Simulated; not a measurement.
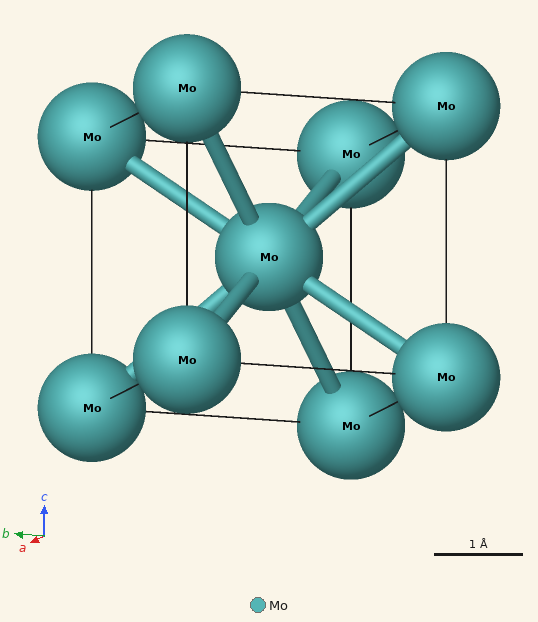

**Figure 1.** The input geometry (ball-and-stick view of the cell 2 times as large as that of the calculation, set on its symmetry axes, seen at an oblique angle). Near neighbours in the crystal (not all of them lie inside the picture): Mo has 8 Mo at 2.74 Å.

Geometry relaxation, with input and output: Mo (part 1 of 2)

Mo (Im-3m, 1 atom in the cell), computed with DFT, PBE, plane waves, PAW, spin-polarised.

The structure was made by swapping elements on the sites of another compound; it need not be a known phase. Some settings of this run were made unusual or wrong on purpose.

### Input
```yaml
crystal:
  lattice:
    - [-1.5796528974, 1.5796528974, 1.5796528974]
    - [1.5796528974, -1.5796528974, 1.5796528974]
    - [1.5796528974, 1.5796528974, -1.5796528974]
  atoms:
    - { symbol: Mo, position: [0.0, 0.0, 0.0] }
basis:
  ecutwfc: 420
kpoints:
  mp_grid: { grid: [18, 18, 18] }
hamiltonian:
  xc: pbe
scf:
  occupations: { method: gaussian, width: 0.1 }
  max_iter: 100
output:
  forces: true
  eigenvalues: true
  stress: true
relax:
  adjacent_minimum: "off"
  f_tol: 0.01
  max_steps: 60
  cell: { stress_tol: 0.1 }
magnetization:
  spin_polarized: true
  initial_magnetization: 40
```

Command:
```bash
dft run input.yaml --threads 1 --pin off --max-ram 2560MiB --backend cpu --events-out ev --progress --plain --runs-dir out
```

### Output
```
Warning: where an SCF of this run starts from atoms to list the orders of its open shells, Mo (site 0, from 0) starts with 5.00 μB on its 4d shell and 1.00 μB on its 5s shell, in the place of the 40.00 μB that the deck gives it: its open shells can hold no more by Hund's first rule. To start from spheres of the given moment, type scf.initial_density.shell_occupations: []
The last accepted step is kept in [file] (removed where the run ends without a failure and the disk answers)
Engine: dft, x86_64-unknown-linux-gnu
Pseudopotentials: kind: paw
Pseudopotential: Mo, paw, valence charge 14, recommended cutoff 420 eV (normal), Mo.paw
Functional definition: PBE
  parameter kappa = 0.804
  parameter beta = 0.06672455060314922
  exchange = pbe_x(kappa = kappa, mu = beta*pi^2/3)
  correlation = pbe_c(beta = beta)
Crystal: 1 atoms, lattice volume = 15.767 Å³
Basis set: ecut = 420 eV, 321 PW (Γ), exchange–correlation on 40×40×40 points (8 copies of the dense FFT grid, shifted against one another)
Bands: 33, of which v1, the nominal top of the filled ones, is band 7 counted from 1 (6 counted from 0)
Symmetry: 48 space group operations
Space group: Im-3m (ITA 229), of the structure as read, at distance tolerance 2.5e-5 Å
Magnetic group: BNS 229.140 (UNI 1642), of the structure as read, at distance tolerance 2.5e-5 Å
k-points: 195 of 5832
Non-local potential: Mo, projectors of the file, l = 0: 3, l = 1: 2, l = 2: 2, l = 3: 1
PAW form: soft (Blöchl's): semilocal exchange-correlation on the pseudo side does not see the compensation charge
PAW one-centre angular grid: Mo, 590 points (default); XC on 64 Gauss nodes
Initial density: superposition of atomic densities (chi_scale 0.1, normalization cell)
Starting moments: Σ|m| = 40 μB on 1 of 1 site
Initial wavefunctions: pseudopotential atomic-orbital guess
Functional: x = pbe(κ = 0.804, μ = 0.2195149727645171), c = pbe(β = 0.06672455060314922)
SCF iter   1: F=—  HF=-4950.765765 eV  |F-HF|=—  |Δ(HF+E_count)|=         —  Δρ=1.43e-1 (↑1.43e-1 ↓1.10e-1)  dr2=9.09e-1  dr2_m=2.17e0  M=2.624 μB ∫|m|=2.624 μB  β_m=0.30  ethr=3.10e-3  ⟨swp⟩=5.2  Hψ=61582  notcnv=0  defer=1782
Mixer restart at iter 1: flushing history
preconditioner: auto → none  [metal: Δε(μ)=0.010 eV  Ē_g=38.307 eV  σ=0.100 eV  W_gap=0.06  n_scr=0 (ndim 8)  ℏωp=22.9 eV  f_vac=0.000  D(μ)=1.48/eV (n_scr^D=18)]
SCF iter   2: F=—  HF=-4951.195475 eV  |F-HF|=—  |Δ(HF+E_count)|=   4.30e-1  Δρ=1.01e-1 (↑1.01e-1 ↓8.75e-2)  dr2=1.52e-1  dr2_m=1.25e0  M=2.431 μB ∫|m|=2.431 μB  β_m=0.59  ethr=3.10e-3  ⟨swp⟩=2.0  Hψ=19374  notcnv=0  defer=6638
SCF iter   3: F=—  HF=-4956.462266 eV  |F-HF|=—  |Δ(HF+E_count)|=         —  Δρ=1.13e-1 (↑1.13e-1 ↓9.08e-2)  dr2=2.38e-1  dr2_m=1.45e0  M=0.213 μB ∫|m|=0.220 μB  β_m=1.00  ethr=1.09e-3  ⟨swp⟩=2.3  Hψ=16646  notcnv=0  defer=6638
Mixer restart at iter 3: flushing history
SCF iter   4: F=—  HF=-4956.086165 eV  |F-HF|=—  |Δ(HF+E_count)|=   3.76e-1  Δρ=1.83e-2 (↑1.83e-2 ↓1.58e-2)  dr2=1.43e-1  dr2_m=5.49e-3  M=0.029 μB ∫|m|=0.036 μB  β_m=0.59  ethr=3.57e-4  ⟨swp⟩=2.6  Hψ=19937  notcnv=0  defer=6635
SCF iter   5: F=—  HF=-4956.014062 eV  |F-HF|=—  |Δ(HF+E_count)|=   7.21e-2  Δρ=5.60e-3 (↑4.42e-3 ↓5.60e-3)  dr2=1.14e-2  dr2_m=1.36e-3  M=0.016 μB ∫|m|=0.020 μB  β_m=0.53  ethr=3.57e-4  ⟨swp⟩=2.9  Hψ=21097  notcnv=0  defer=6624
SCF iter   6: F=—  HF=-4956.014340 eV  |F-HF|=—  |Δ(HF+E_count)|=   2.79e-4  Δρ=2.29e-3 (↑2.16e-3 ↓2.29e-3)  dr2=3.24e-4  dr2_m=5.94e-4  M=0.011 μB ∫|m|=0.014 μB  β_m=0.77  ethr=8.13e-5  ⟨swp⟩=1.0  Hψ=13166  notcnv=0  defer=6624
SCF iter   7: F=—  HF=-4956.017081 eV  |F-HF|=—  |Δ(HF+E_count)|=   2.74e-3  Δρ=1.30e-4 (↑7.26e-5 ↓1.30e-4)  dr2=2.52e-7  dr2_m=1.39e-6  M=0.000 μB ∫|m|=0.001 μB  β_m=0.88  ethr=2.32e-6  ⟨swp⟩=2.0  Hψ=13803  notcnv=0  defer=6625
SCF iter   8: F=—  HF=-4956.021362 eV  |F-HF|=—  |Δ(HF+E_count)|=   4.28e-3  Δρ=7.27e-5 (↑2.71e-5 ↓7.27e-5)  dr2=4.29e-7  dr2_m=2.77e-7  M=0.000 μB ∫|m|=0.000 μB  β_m=0.94  ethr=1.80e-9  ⟨swp⟩=2.5  Hψ=16130  notcnv=0  defer=6625
SCF iter   9: F=—  HF=-4956.021364 eV  |F-HF|=—  |Δ(HF+E_count)|=   1.43e-6  Δρ=9.73e-6 (↑9.73e-6 ↓4.74e-6)  dr2=6.27e-9  dr2_m=6.94e-9  M=-0.000 μB ∫|m|=0.000 μB  β_m=0.97  ethr=1.80e-9  ⟨swp⟩=2.1  Hψ=14641  notcnv=0  defer=6625
SCF iter  10: F=—  HF=-4956.021364 eV  |F-HF|=—  |Δ(HF+E_count)|=   2.73e-8  Δρ=1.59e-6 (↑1.59e-6 ↓8.80e-7)  dr2=4.76e-10  dr2_m=1.11e-10  M=-0.000 μB ∫|m|=0.000 μB  β_m=0.99  ethr=4.48e-11  ⟨swp⟩=2.1  Hψ=14088  notcnv=0  defer=6625
SCF iter  11: F=-4956.021364 eV  HF=-4956.021364 eV  |F-HF|=5.46e-12  |Δ(HF+E_count)|=  2.76e-10  Δρ=1.45e-7 (↑1.45e-7 ↓1.26e-7)  dr2=4.36e-12  dr2_m=1.53e-12  M=-0.000 μB ∫|m|=0.000 μB  ethr=3.40e-12  ⟨swp⟩=6.8  Hψ=78934  notcnv=0
WARN: the starting moments were not kept: the SCF closed with an absolute magnetisation of 7.5e-7 μB, where they sum to 40 μB in size (1 site). That is at most 0.1 of that sum. Measured as dr2_m measures the in/out step, that magnetisation stands 1.5e-13 eV from none, at or under the dr2_threshold of 1.0e-7 eV: it is no larger than a step whose dr2_m would equal this threshold. The system may hold no moment; this SCF shows only that its start led to no more than that. To try another start: raise the starting moments (crystal.atoms[].spin, magnetization.per_species, magnetization.initial_magnetization, or on a non-collinear deck that types none of these the spinor_matrix: blocks that start its atoms; where the total moment is fixed, keep their sum and leave initial_magnetization as it is; typed ones take the place of any that the run laid by itself, positive ones on a crystal's lanthanoids without a Hubbard term where scf.initial_density.shell_occupations: [] is typed) or, if the notice of its spin-set hold's release reads "site moments contracting" or "site moments show no strong build", lengthen the hold (scf.mixing.spin_hold: { on: { confirm: 4 } }). Each may lead to a state that holds a moment. A second SCF, from the converged charge density, with the starting moments and any scf.initial_density.shell_occupations laid on it anew, would have followed, and was not run: the deck does not ask for one (magnetization.retry_lost_moments is false, the default). To let it run, set magnetization.retry_lost_moments: true and run the deck again, where that key's refused combinations let it; where memory then withholds it, that run's warning says so.
SCF 1 converged in 11 iterations: F = -4956.021364 eV  dr2 = 4.36e-12
  greatest PAW one-centre occupation: 0.998 electrons in one spin orbital (limit 2), on the Mo atom at site 0 (counted from 0), in its partial waves of l = 0
relax step   1: F+E_penalty+E_count = -4956.02136358 eV  Δ(F+E_penalty+E_count) = +0.000e0 eV  max|allowed force component| = 0.000e0 eV/Å  Δτ_max = 0.0000 Å  P = +0.280 GPa  Ω = 15.767 Å³  (11 SCF iters, dr2 threshold 1.00e-7 eV, accepted)
Crystal: 1 atoms, lattice volume = 15.818 Å³
Initial density: handed on by an earlier stage of this run
Starting moments: Σ|m| = 40 μB on 1 of 1 site; this step starts from the density that it was given
Initial wavefunctions: those handed on with the density
iter 1 solved again at ethr=1.41e-7 eV; its pass at ethr=3.10e-3 eV (dr2=1.97e-5 eV) is discarded
SCF iter   1: F=—  HF=-4956.020917 eV  |F-HF|=—  |Δ(HF+E_count)|=         —  Δρ=1.65e-3 (↑1.65e-3 ↓1.44e-3)  dr2=2.06e-5  dr2_m=3.41e-4  M=-0.008 μB ∫|m|=0.008 μB  β_m=0.65  ethr=1.41e-7  ⟨swp⟩=2.5  Hψ=45595  notcnv=0
preconditioner: auto → none  [metal: Δε(μ)=0.028 eV  Ē_g=37.833 eV  σ=0.100 eV  W_gap=0.15  n_scr=0 (ndim 8)  ℏωp=22.9 eV  f_vac=0.000  D(μ)=0.54/eV (n_scr^D=0)]
SCF iter   2: F=—  HF=-4956.021203 eV  |F-HF|=—  |Δ(HF+E_count)|=   2.86e-4  Δρ=7.69e-4 (↑7.14e-4 ↓7.69e-4)  dr2=5.14e-6  dr2_m=7.83e-5  M=-0.003 μB ∫|m|=0.003 μB  β_m=0.65  ethr=1.41e-7  ⟨swp⟩=2.1  Hψ=15606  notcnv=0
SCF iter   3: F=—  HF=-4956.021302 eV  |F-HF|=—  |Δ(HF+E_count)|=   9.86e-5  Δρ=1.15e-4 (↑1.15e-4 ↓1.07e-4)  dr2=2.27e-6  dr2_m=9.51e-7  M=-0.000 μB ∫|m|=0.000 μB  β_m=0.62  ethr=3.67e-8  ⟨swp⟩=2.2  Hψ=15144  notcnv=0
SCF iter   4: F=—  HF=-4956.021303 eV  |F-HF|=—  |Δ(HF+E_count)|=   8.33e-7  Δρ=3.23e-5 (↑3.23e-5 ↓2.83e-5)  dr2=3.62e-7  dr2_m=2.01e-8  M=0.000 μB ∫|m|=0.000 μB  β_m=0.77  ethr=1.62e-8  ⟨swp⟩=1.5  Hψ=14238  notcnv=0
SCF iter   5: F=—  HF=-4956.021304 eV  |F-HF|=—  |Δ(HF+E_count)|=   1.33e-6  Δρ=1.29e-5 (↑1.01e-5 ↓1.29e-5)  dr2=7.59e-8  dr2_m=1.56e-9  M=0.000 μB ∫|m|=0.000 μB  β_m=0.89  ethr=2.58e-9  ⟨swp⟩=1.0  Hψ=12870  notcnv=0
iter 6 did not close the SCF: its close was put off for a magnetic moment that had not settled (scf_convergence_deferred on its scf_iter line)
SCF iter   6: F=-4956.021304 eV  HF=-4956.021304 eV  |F-HF|=8.22e-9  |Δ(HF+E_count)|=   4.53e-7  Δρ=4.70e-6 (↑3.93e-6 ↓4.70e-6)  dr2=1.23e-8  dr2_m=4.27e-11  M=-0.000 μB ∫|m|=0.000 μB  β_m=0.94  ethr=5.42e-10  ⟨swp⟩=2.1  Hψ=30631  notcnv=0
SCF iter   7: F=-4956.021304 eV  HF=-4956.021304 eV  |F-HF|=1.82e-11  |Δ(HF+E_count)|=   4.21e-9  Δρ=2.41e-7 (↑2.41e-7 ↓2.38e-7)  dr2=3.07e-11  dr2_m=7.80e-13  M=0.000 μB ∫|m|=0.000 μB  ethr=8.81e-11  ⟨swp⟩=1.5  Hψ=27570  notcnv=0
the search or the solves at the SCF's close seem to have found levels that the self-consistency loop had missed (the run counts 2). By its estimate they hold under 1e-12 electrons; where the run keeps them, the occupations were computed again with them
the starting moments were not kept: the SCF closed with an absolute magnetisation of 6.2e-7 μB, where they sum to 40 μB in size (1 site). That is at most 0.1 of that sum. Measured as dr2_m measures the in/out step, that magnetisation stands 1.0e-13 eV from none, at or under the dr2_threshold of 1.0e-7 eV: it is no larger than a step whose dr2_m would equal this threshold.
SCF 2 converged in 7 iterations: F = -4956.021304 eV  dr2 = 3.07e-11
relax step   2: F+E_penalty+E_count = -4956.02130431 eV  Δ(F+E_penalty+E_count) = +5.928e-5 eV  max|allowed force component| = 0.000e0 eV/Å  Δτ_max = 0.0000 Å  P = -0.556 GPa  Ω = 15.818 Å³  energy of the carried Pulay correction = -1.499e-5 eV  (7 SCF iters, dr2 threshold 1.00e-7 eV, rejected (line search))
Crystal: 1 atoms, lattice volume = 15.784 Å³
iter 1 solved again at ethr=6.25e-8 eV; its pass at ethr=3.10e-3 eV (dr2=8.76e-6 eV) is discarded
```

Run time: the run behind this took 25 s on one thread of Intel Xeon 6975P-C (Granite Rapids), with a peak memory of 0.46 GiB. The host was shared, so the time is rough. The program was a development build.
